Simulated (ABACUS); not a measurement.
**Geometry relaxation, with input and output: Hf (part 1 of 2)**

System: Hf (Im-3m, 1 atom in the cell).
Method: Kohn-Sham DFT of a periodic cell, LDA, GBRV ultrasoft 1.5 LDA, no spin polarisation (ABACUS 3.10.1).

The structure derives from an entry of the Crystallography Open Database.

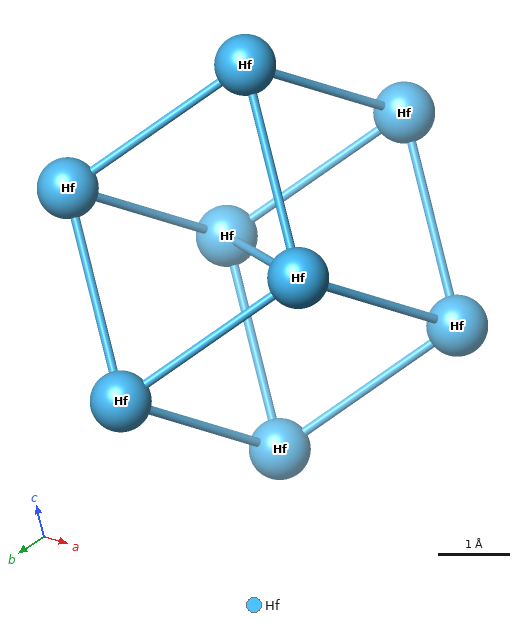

*The starting structure (ball-and-stick view of the cell of the calculation, seen at an oblique angle).*

Near neighbours in the crystal (not all of them lie inside the picture): Hf has 8 Hf at 3.13 Å.

### Input file
```python
"""Relaxation by an ASE optimiser with ABACUS as a small file-based calculator."""
import re
import subprocess
import spglib
from ase import Atoms
import numpy as np
from ase.calculators.calculator import Calculator, all_changes
from ase.filters import FrechetCellFilter
from ase.io import read
from ase.optimize import BFGSLineSearch
from ase.stress import full_3x3_to_voigt_6_stress
from ase.units import Bohr, GPa

atoms = read("Hf.cif")
cell, frac, numbers = spglib.standardize_cell((atoms.cell[:], atoms.get_scaled_positions(), atoms.numbers), to_primitive=True, symprec=1e-4)
atoms = Atoms(numbers=numbers, cell=cell, scaled_positions=frac, pbc=True)  # the primitive cell
atoms = atoms[(-atoms.numbers).argsort(kind="stable")]  # ABACUS lists atoms element by element
pseudo = {'Hf': 'hf_lda_v1.uspp.F.UPF'}
orbital = {}
magmoms = None
kmesh = [8, 8, 8]
params = {
    'suffix': 'Hf',
    'calculation': 'scf',
    'basis_type': 'pw',
    'pseudo_dir': './',
    'symmetry': 1,
    'dft_functional': 'pz',
    'ecutwfc': 40,
    'pseudo_rcut': 10,
    'nspin': 1,
    'nbands': 10,
    'ks_solver': 'dav',
    'smearing_method': 'fd',
    'smearing_sigma': 0.00367493,
    'scf_thr': 1e-08,
    'scf_nmax': 100,
    'mixing_type': 'broyden',
    'mixing_beta': 0.7,
    'cal_force': 1,
    'cal_stress': 1,
    'ecutrho': 320,
    'kpar': 4,
}


def write_input(atoms):
    symbols = atoms.get_chemical_symbols()
    elements = list(dict.fromkeys(symbols))
    lines = ["ATOMIC_SPECIES"] + [f"{e} {atoms.get_masses()[symbols.index(e)]:.4f} {pseudo[e]}" for e in elements]
    if orbital:
        lines += ["", "NUMERICAL_ORBITAL"] + [orbital[e] for e in elements]
    lines += ["", "LATTICE_CONSTANT", f"{1 / Bohr:.10f}", "", "LATTICE_VECTORS"]
    lines += [" ".join(f"{x:.10f}" for x in v) for v in atoms.cell]
    lines += ["", "ATOMIC_POSITIONS", "Direct"]
    for e in elements:
        lines += ["", e, "0.0", str(symbols.count(e))]
        for i, p in enumerate(atoms.get_scaled_positions(wrap=False)):
            if symbols[i] == e:
                mag = "" if magmoms is None else " mag " + " ".join(str(x) for x in (magmoms[i] if isinstance(magmoms[i], list) else [magmoms[i]]))
                lines.append(" ".join(f"{x:.10f}" for x in p) + " 1 1 1" + mag)
    open("STRU", "w").write("\n".join(lines) + "\n")
    open("KPT", "w").write("K_POINTS\n0\nGamma\n%d %d %d 0 0 0\n" % tuple(kmesh))
    open("INPUT", "w").write("INPUT_PARAMETERS\n" + "".join(f"{k:<20s}{v}\n" for k, v in params.items()))


class Abacus(Calculator):
    implemented_properties = ["energy", "free_energy", "forces", "stress"]

    def calculate(self, atoms=None, properties=("energy",), system_changes=all_changes):
        super().calculate(atoms, properties, system_changes)
        write_input(self.atoms)
        subprocess.run(['mpirun', '-np', '4', 'abacus'], check=True)
        log = open("OUT.Hf/running_scf.log").read()
        if "charge density convergence is achieved" not in log:
            raise RuntimeError("SCF not converged")
        rows = lambda title, n: np.array([l.split()[-3:] for l in log.split(title)[-1].split("\n")[2:2 + n]], float)
        energy = float(re.findall(r"FINAL_ETOT_IS (\S+)", log)[-1])
        stress = -rows("TOTAL-STRESS", 3) / 10 * GPa  # ABACUS prints kbar, compression positive
        self.results = dict(energy=energy, free_energy=energy, forces=rows("TOTAL-FORCE", len(self.atoms)), stress=full_3x3_to_voigt_6_stress(stress))


atoms.calc = Abacus()
opt = BFGSLineSearch(FrechetCellFilter(atoms), logfile="opt.log", trajectory="relax.traj")
print("optimiser converged:", opt.run(fmax=0.02, steps=60))
```

### File Hf.cif
```
data_Hf
_cell_length_a 3.61000000
_cell_length_b 3.61000000
_cell_length_c 3.61000000
_cell_angle_alpha 90.00000000
_cell_angle_beta 90.00000000
_cell_angle_gamma 90.00000000
_space_group_name_H-M_alt 'Im-3m'
_space_group_name_Hall '-I 4 2 3'
_space_group_IT_number 229
loop_
_space_group_symop_operation_xyz
'x,y,z'
'-x,-y,-z'
'-y,x,z'
'y,-x,-z'
'-x,-y,z'
'x,y,-z'
'y,-x,z'
'-y,x,-z'
'x,-y,-z'
'-x,y,z'
'-y,-x,-z'
'y,x,z'
'-x,y,-z'
'x,-y,z'
'y,x,-z'
'-y,-x,z'
'z,x,y'
'-z,-x,-y'
'z,-y,x'
'-z,y,-x'
'z,-x,-y'
'-z,x,y'
'z,y,-x'
'-z,-y,x'
'-z,x,-y'
'z,-x,y'
'-z,-y,-x'
'z,y,x'
'-z,-x,y'
'z,x,-y'
'-z,y,x'
'z,-y,-x'
'y,z,x'
'-y,-z,-x'
'x,z,-y'
'-x,-z,y'
'-y,z,-x'
'y,-z,x'
'-x,z,y'
'x,-z,-y'
'-y,-z,x'
'y,z,-x'
'-x,-z,-y'
'x,z,y'
'y,-z,-x'
'-y,z,x'
'x,-z,y'
'-x,z,-y'
'x+1/2,y+1/2,z+1/2'
'-x+1/2,-y+1/2,-z+1/2'
'-y+1/2,x+1/2,z+1/2'
'y+1/2,-x+1/2,-z+1/2'
'-x+1/2,-y+1/2,z+1/2'
'x+1/2,y+1/2,-z+1/2'
'y+1/2,-x+1/2,z+1/2'
'-y+1/2,x+1/2,-z+1/2'
'x+1/2,-y+1/2,-z+1/2'
'-x+1/2,y+1/2,z+1/2'
'-y+1/2,-x+1/2,-z+1/2'
'y+1/2,x+1/2,z+1/2'
'-x+1/2,y+1/2,-z+1/2'
'x+1/2,-y+1/2,z+1/2'
'y+1/2,x+1/2,-z+1/2'
'-y+1/2,-x+1/2,z+1/2'
'z+1/2,x+1/2,y+1/2'
'-z+1/2,-x+1/2,-y+1/2'
'z+1/2,-y+1/2,x+1/2'
'-z+1/2,y+1/2,-x+1/2'
'z+1/2,-x+1/2,-y+1/2'
'-z+1/2,x+1/2,y+1/2'
'z+1/2,y+1/2,-x+1/2'
'-z+1/2,-y+1/2,x+1/2'
'-z+1/2,x+1/2,-y+1/2'
'z+1/2,-x+1/2,y+1/2'
'-z+1/2,-y+1/2,-x+1/2'
'z+1/2,y+1/2,x+1/2'
'-z+1/2,-x+1/2,y+1/2'
'z+1/2,x+1/2,-y+1/2'
'-z+1/2,y+1/2,x+1/2'
'z+1/2,-y+1/2,-x+1/2'
'y+1/2,z+1/2,x+1/2'
'-y+1/2,-z+1/2,-x+1/2'
'x+1/2,z+1/2,-y+1/2'
'-x+1/2,-z+1/2,y+1/2'
'-y+1/2,z+1/2,-x+1/2'
'y+1/2,-z+1/2,x+1/2'
'-x+1/2,z+1/2,y+1/2'
'x+1/2,-z+1/2,-y+1/2'
'-y+1/2,-z+1/2,x+1/2'
'y+1/2,z+1/2,-x+1/2'
'-x+1/2,-z+1/2,-y+1/2'
'x+1/2,z+1/2,y+1/2'
'y+1/2,-z+1/2,-x+1/2'
'-y+1/2,z+1/2,x+1/2'
'x+1/2,-z+1/2,y+1/2'
'-x+1/2,z+1/2,-y+1/2'
loop_
_atom_site_label
_atom_site_type_symbol
_atom_site_symmetry_multiplicity
_atom_site_Wyckoff_symbol
_atom_site_fract_x
_atom_site_fract_y
_atom_site_fract_z
_atom_site_occupancy
Hf1 Hf 2 a 0.0000000000 0.0000000000 0.0000000000 1
```

### File INPUT
```
INPUT_PARAMETERS
suffix              Hf
calculation         scf
basis_type          pw
pseudo_dir          ./
symmetry            1
dft_functional      pz
ecutwfc             40
pseudo_rcut         10
nspin               1
nbands              10
ks_solver           dav
smearing_method     fd
smearing_sigma      0.00367493
scf_thr             1e-08
scf_nmax            100
mixing_type         broyden
mixing_beta         0.7
cal_force           1
cal_stress          1
ecutrho             320
kpar                4
```

### File STRU
```
ATOMIC_SPECIES
Hf 178.4900 hf_lda_v1.uspp.F.UPF

LATTICE_CONSTANT
1.8897261258

LATTICE_VECTORS
-1.7238674213 1.7238674183 1.7238674183
1.7238674213 -1.7238674183 1.7238674243
1.7238674213 1.7238674243 -1.7238674183

ATOMIC_POSITIONS
Direct

Hf
0.0
1
-0.0000000000 0.0000000000 0.0000000000 1 1 1
```

### File KPT
```
K_POINTS
0
Gamma
8 8 8 0 0 0
```

Run on 4 threads of AMD EPYC (Zen 5), 16 GiB of memory available, shared host.

Command:
```bash
OMP_NUM_THREADS=1 python run_abacus.py > log
```

### What the program printed
```
ABACUS v3.10.1

               Atomic-orbital Based Ab-initio Computation at UStc

 ------------------------------------------------------------------------------------

 READING GENERAL INFORMATION
                           global_out_dir = OUT.Hf/
                           global_in_card = INPUT
                               pseudo_dir = ./
                              orbital_dir =
                                    DSIZE = 4
                                    GSIZE = 1

 READING UNITCELL INFORMATION
                                    ntype = 1
                  lattice constant (Bohr) = 1.88973
              lattice constant (Angstrom) = 1

 READING ATOM TYPE 1
                               atom label = Hf
                      L=0, number of zeta = 1
                      L=1, number of zeta = 1
                      L=2, number of zeta = 1
             number of atom for this type = 1

                        TOTAL ATOM NUMBER = 1
DIRECT COORDINATES
    atom                   x                   y                   z     mag                  vx                  vy                  vz
taud_Hf1            0.0000000000        0.0000000000        0.0000000000  0.0000        0.0000000000        0.0000000000        0.0000000000

                          Volume (Bohr^3) = 138.283
                             Volume (A^3) = 20.4914

 Lattice vectors: (Cartesian coordinate: in unit of a_0)
             -1.72387            +1.72387            +1.72387
             +1.72387            -1.72387            +1.72387
             +1.72387            +1.72387            -1.72387
 Reciprocal vectors: (Cartesian coordinate: in unit of 2 pi/a_0)
         -1.00952e-09           +0.290046           +0.290046
            +0.290046                  +0           +0.290046
            +0.290046           +0.290046                  +0
 The esolver type has been set to : ksdft_pw

                PAO radial cut off (Bohr) = 10

 Read in pseudopotential file is hf_lda_v1.uspp.F.UPF
                     pseudopotential type = US
          exchange-correlation functional = PZ
                 nonlocal core correction = 1
                        valence electrons = 12
                                     lmax = 3
                           number of zeta = 5
                     number of projectors = 8
                           L of projector = 0
                           L of projector = 0
                           L of projector = 0
                           L of projector = 1
                           L of projector = 1
                           L of projector = 2
                           L of projector = 2
                           L of projector = 3
     initial pseudo atomic orbital number = 13

 SETUP THE ELECTRONS NUMBER
            electron number of element Hf = 12
      total electron number of element Hf = 12
            AUTOSET number of electrons:  = 12
                           occupied bands = 6
                                   NBANDS = 10
                                   NLOCAL = 9

%%%%%%%%%%%%%%%%%%%%%%%%%%%%%%%%%%%%%%%%%%%%%%%%%%%%%%%%%%%%%%%%%%%%%%%%%%%%%%%%%%%%%%%%%%%%%%%%%%%%%%%%%%
 Warning: the number of valence electrons in pseudopotential > 4 for Hf: [Xe] 4f14 5d2 6s2
 Pseudopotentials with additional electrons can yield (more) accurate outcomes, but may be less efficient.
 If you're confident that your chosen pseudopotential is appropriate, you can safely ignore this warning.
%%%%%%%%%%%%%%%%%%%%%%%%%%%%%%%%%%%%%%%%%%%%%%%%%%%%%%%%%%%%%%%%%%%%%%%%%%%%%%%%%%%%%%%%%%%%%%%%%%%%%%%%%%

 SETUP THE PLANE WAVE BASIS
 energy cutoff for charge/potential (unit:Ry) = 160
            fft grid for charge/potential = [ 24, 24, 24 ]
                        fft grid division = [ 1, 1, 1 ]
        big fft grid for charge/potential = [ 36, 36, 36 ]
                                     nbxx = 46656
                                     nrxx = 13824

 SETUP PLANE WAVES FOR CHARGE/POTENTIAL
                    number of plane waves = 4753
                         number of sticks = 387

 PARALLEL PW FOR CHARGE/POTENTIAL
     PROC   COLUMNS(POT)             PW
        1            387           4753
 --------------- sum -------------------
        1            387           4753
                            number of |g| = 254
                                  max |g| = 14.4697
                                  min |g| = 0

 energy cutoff for dense charge/potential (unit:Ry) = 320
      fft grid for dense charge/potential = [ 36, 36, 36 ]
                                     nrxx = 46656

 SETUP PLANE WAVES FOR dense CHARGE/POTENTIAL
                    number of plane waves = 13451
                         number of sticks = 769

 PARALLEL PW FOR dense CHARGE/POTENTIAL
     PROC   COLUMNS(POT)             PW
        1            769          13451
 --------------- sum -------------------
        1            769          13451
                            number of |g| = 856
                                  max |g| = 28.9395
                                  min |g| = 0

----------- Double Check Mixing Parameters Begin ------------
mixing_type: broyden
mixing_beta: 0.7
mixing_gg0: 1
mixing_gg0_min: 0.1
mixing_ndim: 8
----------- Double Check Mixing Parameters End ------------

 LATTICE VECTORS: (CARTESIAN COORDINATE: IN UNIT OF A0)
             -1.72387            +1.72387            +1.72387
             +1.72387            -1.72387            +1.72387
             +1.72387            +1.72387            -1.72387
                       right hand lattice = 1
                                   NORM_A = 2.98583
                                   NORM_B = 2.98583
                                   NORM_C = 2.98583
                           ALPHA (DEGREE) = 109.471
                           BETA  (DEGREE) = 109.471
                           GAMMA (DEGREE) = 109.471

 The lattice vectors have been changed (STRU_SIMPLE.cif)

(for optimal symmetric configuration:)
                             BRAVAIS TYPE = 2
                     BRAVAIS LATTICE NAME = 02. Cubic I (body-centered)
                                    ibrav = 2
                                    IBRAV = 2
                                  BRAVAIS = BODY CENTERED CUBIC
                       LATTICE CONSTANT A = 3.44773
Original cell was already a primitive cell.
                        ROTATION MATRICES = 48
              PURE POINT GROUP OPERATIONS = 48
                   SPACE GROUP OPERATIONS = 48
                              POINT GROUP = O_h
               POINT GROUP IN SPACE GROUP = O_h

 SETUP K-POINTS
                                    nspin = 1
                   Input type of k points = Monkhorst-Pack(Gamma)
                                   nkstot = 512
                       right hand lattice = 1
(for reciprocal lattice: )
                             BRAVAIS TYPE = 3
                     BRAVAIS LATTICE NAME = 03. Cubic F (face-centered)
                                    ibrav = 3
                       right hand lattice = 1
(for k-lattice: )
                             BRAVAIS TYPE = 3
                     BRAVAIS LATTICE NAME = 03. Cubic F (face-centered)
                                    ibrav = 3
                       right hand lattice = 1
                        ROTATION MATRICES = 48
                               nkstot_ibz = 29
K-POINTS REDUCTION ACCORDING TO SYMMETRY
     IBZ    DIRECT_X    DIRECT_Y    DIRECT_Z  WEIGHT  ibz2bz
       1  0.00000000  0.00000000  0.00000000  0.0020       0
       2 -0.12500000  0.12500000  0.00000000  0.0234       1
       3 -0.25000000  0.25000000  0.00000000  0.0234       2
       4 -0.37500000  0.37500000  0.00000000  0.0234       3
       5  0.50000000  0.50000000  0.00000000  0.0117       4
       6 -0.25000000  0.12500000  0.12500000  0.0469       9
       7 -0.12500000  0.37500000 -0.25000000  0.0938      10
       8  0.50000000  0.37500000  0.12500000  0.0938      11
       9  0.50000000  0.25000000  0.25000000  0.0469      18
      10  0.37500000  0.37500000  0.25000000  0.0469      19
      11 -0.12500000  0.37500000 -0.12500000  0.0156      73
      12  0.50000000  0.25000000  0.12500000  0.0469      74
      13  0.37500000  0.37500000  0.12500000  0.0234      75
      14 -0.12500000  0.12500000  0.12500000  0.0117      79
      15  0.37500000  0.25000000  0.25000000  0.0469      82
      16 -0.25000000  0.12500000  0.25000000  0.0469      86
      17 -0.37500000  0.37500000  0.12500000  0.0469      93
      18 -0.37500000  0.25000000  0.25000000  0.0469      94
      19  0.50000000  0.50000000  0.12500000  0.0234     100
      20  0.50000000  0.37500000  0.25000000  0.0938     101
      21  0.37500000  0.37500000  0.37500000  0.0156     109
      22  0.25000000  0.25000000  0.25000000  0.0039     146
      23  0.25000000  0.25000000 -0.25000000  0.0117     150
      24 -0.37500000  0.37500000  0.25000000  0.0469     157
      25  0.50000000  0.50000000  0.25000000  0.0234     164
```
